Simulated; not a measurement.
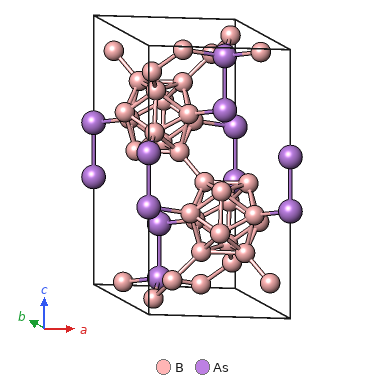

System: B₆As, space group R-3m (No. 166). The picture shows the conventional cell.

Structure:
```yaml
crystal:
  lattice:
    - [3.06142, 1.76751, 3.94791]
    - [-3.06142, 1.76751, 3.94791]
    - [0.00000, -3.53502, 3.94791]
  atoms:
    - { symbol: B, position: [0.01566, 0.01566, 0.32469] }
    - { symbol: B, position: [0.01566, 0.32469, 0.01566] }
    - { symbol: B, position: [0.82179, 0.27260, 0.82179] }
    - { symbol: B, position: [0.82179, 0.82179, 0.27260] }
    - { symbol: B, position: [0.27260, 0.82179, 0.82179] }
    - { symbol: B, position: [0.72740, 0.17821, 0.17821] }
    - { symbol: B, position: [0.17821, 0.72740, 0.17821] }
    - { symbol: B, position: [0.17821, 0.17821, 0.72740] }
    - { symbol: B, position: [0.98434, 0.67531, 0.98434] }
    - { symbol: B, position: [0.98434, 0.98434, 0.67531] }
    - { symbol: B, position: [0.67531, 0.98434, 0.98434] }
    - { symbol: B, position: [0.32469, 0.01566, 0.01566] }
    - { symbol: As, position: [0.60080, 0.60080, 0.60080] }
    - { symbol: As, position: [0.39920, 0.39920, 0.39920] }
```

Computed with an electronic-structure code: third-order Birch-Murnaghan fit to density functional energies at scaled volumes of the given relaxed cell, shape and atoms relaxed at each volume (as far as symmetry leaves them free); energies count from the fitted minimum; plane waves with PAW datasets, Γ-centred k mesh. Level: PBEsol, no spin polarisation.

```tsv
setting	value
wave cutoff	420 eV
k mesh	6×6×6
occupations	Gaussian
smearing width	0.02 eV
```

What does the calculation give for the energy above the minimum, pressure and gap on the k mesh against volume? The volume takes the values 8.057, 8.331, 8.606, 8.881, 9.155, 9.430, 9.705, 10.071 Å³/atom.

A third-order Birch–Murnaghan fit gives V0 = 9.16 Å³/atom, B0 = 187 GPa and B′ = 3.6. The energy above the minimum is 93.9 meV/atom at volume 8.057 Å³/atom and 46.2 meV/atom at 10.071 Å³/atom; the lowest computed point is at volume 9.155 Å³/atom (0.0 meV/atom), in a single well. The pressure falls from 30.18 GPa at volume 8.057 Å³/atom to −14.97 GPa at 10.071 Å³/atom, and changes sign near 9.15 Å³/atom. The gap on the k mesh stays open and runs from 2.552 eV at volume 8.057 Å³/atom to 2.092 eV at 10.071 Å³/atom, with its largest value, 2.619 eV, at 9.155 Å³/atom.

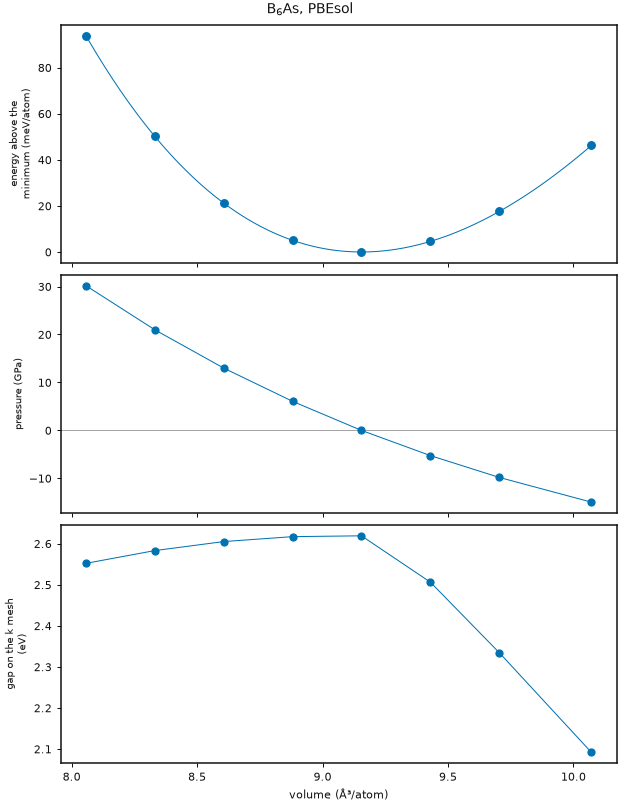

Wall times with 14 atoms in the input, where recorded: PBEsol cell relaxation, 8.7 s on 4 threads of Intel Xeon 6985P-C (Granite Rapids); PBEsol fixed-volume relaxation (7 runs), 13 to 20 s each on 4 threads of virtual AMD Turin (Zen 5). Launch command of the longest: `dft run input.yaml --threads 4 --pin off --max-ram 10240MiB --backend cpu --events-out ev --progress --plain --runs-dir out`. This isn't a like-for-like benchmark. The hosts were shared with other jobs. The program was a development build.
